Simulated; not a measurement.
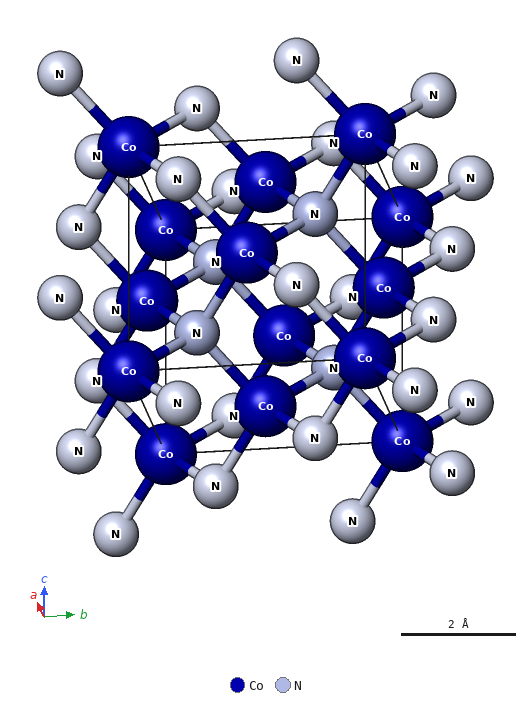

Fig. 1: The structure (ball-and-stick view of the cell 4 times as large as that of the calculation, set on its symmetry axes, seen at an oblique angle; neighbours outside the cell are drawn fainter).

# Run report: CoN, single-point calculation

- system: CoN (F-43m, 2 atoms in the cell)
- method: DFT, PBE, dispersion d3bj, plane waves, PAW, no spin polarisation

The structure derives from a Materials Project entry.

## The input
```yaml
crystal:
  lattice:
    - [0.0, 2.111660231, 2.111660231]
    - [2.111660231, 0.0, 2.111660231]
    - [2.111660231, 2.111660231, 0.0]
  atoms:
    - { symbol: Co, position: [0.0, 0.0, 0.0] }
    - { symbol: "N", position: [0.25, 0.25, 0.25] }
basis:
  ecutwfc: 420
  ecutrho_ratio: 8
kpoints:
  mp_grid: { grid: [18, 18, 18] }
hamiltonian:
  xc: pbe
  dispersion: d3bj
scf:
  occupations: { method: gaussian, width: 0.1 }
output:
  forces: true
  eigenvalues: true
  stress: true
```

Run on 1 thread of Arm Neoverse V1, 24 GiB of memory available, shared host.

Command:
```bash
dft run input.yaml --threads 1 --pin off --max-ram 2560MiB --backend cpu --events-out ev --progress --plain --runs-dir out
```

## What the program printed
```
Engine: dft, aarch64-unknown-linux-gnu
Pseudopotentials: kind: paw
Pseudopotential: Co, paw, valence charge 17, recommended cutoff 420 eV (normal), Co.paw
Pseudopotential: N, paw, valence charge 5, recommended cutoff 420 eV (normal), N.paw
Functional definition: PBE
  parameter kappa = 0.804
  parameter beta = 0.06672455060314922
  exchange = pbe_x(kappa = kappa, mu = beta*pi^2/3)
  correlation = pbe_c(beta = beta)
Crystal: 2 atoms, lattice volume = 18.832 Å³
Basis set: ecut = 420 eV, 339 PW (Γ), exchange–correlation on 60×60×60 points (8 copies of the dense FFT grid, shifted against one another)
Bands: 15, of which v1, the nominal top of the filled ones, is band 11 counted from 1 (10 counted from 0)
Symmetry: 24 space group operations
Space group: F-43m (ITA 216), of the structure as read, at distance tolerance 2.7e-5 Å
k-points: 195 of 5832 (time reversal used)
Non-local potential: Co, projectors of the file, l = 0: 3, l = 1: 2, l = 2: 3, l = 3: 1
Non-local potential: N, projectors of the file, l = 0: 2, l = 1: 2, l = 2: 1
PAW form: soft (Blöchl's): semilocal exchange-correlation on the pseudo side does not see the compensation charge
PAW one-centre angular grid: Co, 590 points (default); XC on 64 Gauss nodes
PAW one-centre angular grid: N, 110 points (default); XC on 64 Gauss nodes
Initial density: superposition of atomic densities (neutral atoms: chi_scale 0, normalization atom), corrected by the library's trained network
Initial wavefunctions: pseudopotential atomic-orbital guess
Functional: x = pbe(κ = 0.804, μ = 0.2195149727645171), c = pbe(β = 0.06672455060314922)
SCF iter   1: F=—  HF=-5510.458121 eV  |F-HF|=—  |Δ(HF+E_count)|=         —  Δρ=7.65e-3  dr2=3.95e-3  ethr=1.77e-3  ⟨swp⟩=5.1  Hψ=13289  notcnv=0
preconditioner: auto → none  [metal: Δε(μ)=0.025 eV  Ē_g=11.049 eV  σ=0.100 eV  W_gap=0.14  n_scr=8 (ndim 8)  ℏωp=32.0 eV  f_vac=0.008  D(μ)=1.45/eV (n_scr^D=14)  sad-step TF]
SCF iter   2: F=—  HF=-5510.458255 eV  |F-HF|=—  |Δ(HF+E_count)|=   1.34e-4  Δρ=4.06e-3  dr2=1.12e-3  ethr=1.79e-5  ⟨swp⟩=2.1  Hψ=5703  notcnv=0
SCF iter   3: F=—  HF=-5510.458448 eV  |F-HF|=—  |Δ(HF+E_count)|=   1.93e-4  Δρ=4.50e-4  dr2=3.33e-5  ethr=5.07e-6  ⟨swp⟩=2.7  Hψ=4132  notcnv=0
SCF iter   4: F=—  HF=-5510.458456 eV  |F-HF|=—  |Δ(HF+E_count)|=   8.21e-6  Δρ=1.54e-4  dr2=1.92e-6  ethr=1.51e-7  ⟨swp⟩=2.0  Hψ=4078  notcnv=0
SCF iter   5: F=—  HF=-5510.458458 eV  |F-HF|=—  |Δ(HF+E_count)|=   1.55e-6  Δρ=5.02e-5  dr2=1.84e-7  ethr=8.72e-9  ⟨swp⟩=2.0  Hψ=5024  notcnv=0
SCF iter   6: F=-5510.458458 eV  HF=-5510.458458 eV  |F-HF|=1.40e-9  |Δ(HF+E_count)|=   3.49e-8  Δρ=1.04e-5  dr2=7.03e-9  ethr=4.55e-10  ⟨swp⟩=5.9  Hψ=12712  notcnv=0
SCF 1 converged in 6 iterations: F = -5510.458458 eV  dr2 = 7.03e-9
  greatest PAW one-centre occupation: 1.000 electrons in one spin orbital (limit 2), on the Co atom at site 0 (counted from 0), in its partial waves of l = 0
SCF converged after 6 iterations
Free energy (F): -5510.458458 eV
Harris-Foulkes:  -5510.458458 eV  (|F-HF|=1.40e-9)
Internal energy: -5510.451197 eV  (E = F + TS)
E sigma→0 (E₀):  -5510.454827 eV
Entropy (-TS):   -0.007261 eV (-3.631 meV/atom)
Fermi energy:    14.492815 eV
--- Per-component energies (eV) ---
  E_band       = -303.872476
  E_kinetic    = 583.423520
  E_local      = -3493.012259  (includes V_loc(G=0)·N_el)
  E_nonlocal   = 499.708592
  E_hartree    = 1446.178065
  E_xc         = -218.689010
  E_vxc        = -281.099681  (∫ρ·V_xc dr)
  E_paw        = -1640.849645  (= ΣΔE_a)
  E_vpaw       = -505.249398  (= ΣTr[D̂ρ^β])
  E_aug_tail   = -0.000003  (compensation charges beyond the density's cutoff)
  E_ewald      = -2686.688483
  E_disp       = -0.521973  (pairwise vdW)
  E_smearing   = -0.007261  (= −TS)
  E_closure    = -0.000000  (closes the sum)
  Σ components = -5510.458458   (vs F -5510.458458, Δ=0.00e0)
--- Forces (eV/Å), atoms counted from 1 ---
  atom   1  Co    -0.00000000     0.00000000    -0.00000000
  atom   2  N      0.00000000     0.00000000    -0.00000000
  max |Σ_I F_I| component: 5.55e-17 eV/Å
--- Stress (GPa, compression-positive) ---
       -0.001263       0.000000       0.000000
        0.000000      -0.001263      -0.000000
        0.000000      -0.000000      -0.001263
  P = ⅓ Tr σ = -0.0013 GPa (-0.013 kbar)
--- Band table (eV; the first three rows and the last of 195) ---
  k-point 0: bands = ["-81.3062", "-44.5800", "-44.5800", "-44.5800", "-2.8887", "8.5093", "8.5093", "8.5093", "12.5321", "12.5321", "17.6974", "17.6974", "17.6974", "18.2899", "30.0809"]
  k-point 1: bands = ["-81.3061", "-44.5816", "-44.5802", "-44.5802", "-2.8452", "8.4535", "8.5275", "8.5275", "12.5231", "12.5231", "17.4881", "17.6623", "17.6623", "18.5120", "29.7583"]
  k-point 2: bands = ["-81.3057", "-44.5864", "-44.5810", "-44.5810", "-2.7182", "8.3006", "8.5785", "8.5785", "12.5011", "12.5011", "17.0475", "17.5583", "17.5583", "18.9859", "28.9613"]
  k-point 194: bands = ["-81.2998", "-44.6218", "-44.6120", "-44.6011", "-0.7280", "7.6947", "9.0325", "9.9915", "11.6274", "12.4653", "13.3260", "13.9976", "15.1417", "23.4714", "27.0889"]
```

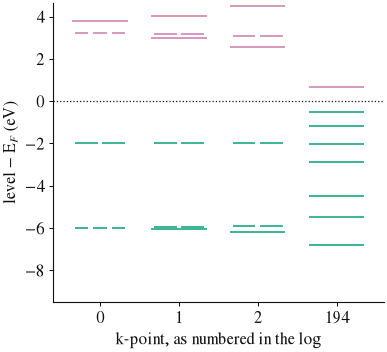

Fig. 2: Kohn–Sham levels near the Fermi level (dotted) at the few k-points that the log prints; levels within 0.02 eV of each other stand side by side. The system is metallic on the full mesh.

## Key numbers

```json
{"quantity": "outcome", "value": "converged"}
{"quantity": "space group (tolerance 0.01 Å)", "value": "F-43m (216)"}
{"quantity": "electrons treated", "value": "22"}
{"quantity": "free energy", "value": "−5510.4585 eV"}
{"quantity": "Fermi energy", "value": "14.493 eV"}
{"quantity": "gap on the k-point mesh", "value": "none (metallic)"}
{"quantity": "pressure", "value": "0.00 GPa"}
{"quantity": "largest force (length of the vector)", "value": "under 0.001 eV/Å"}
{"quantity": "wall time", "value": "5.5 s"}
{"quantity": "peak memory", "value": "0.36 GiB"}
```

## Notes

Settings chosen away from the usual ones: basis.ecutrho_ratio set to 8. The run has no spin polarisation, so a magnetic state may lie lower.
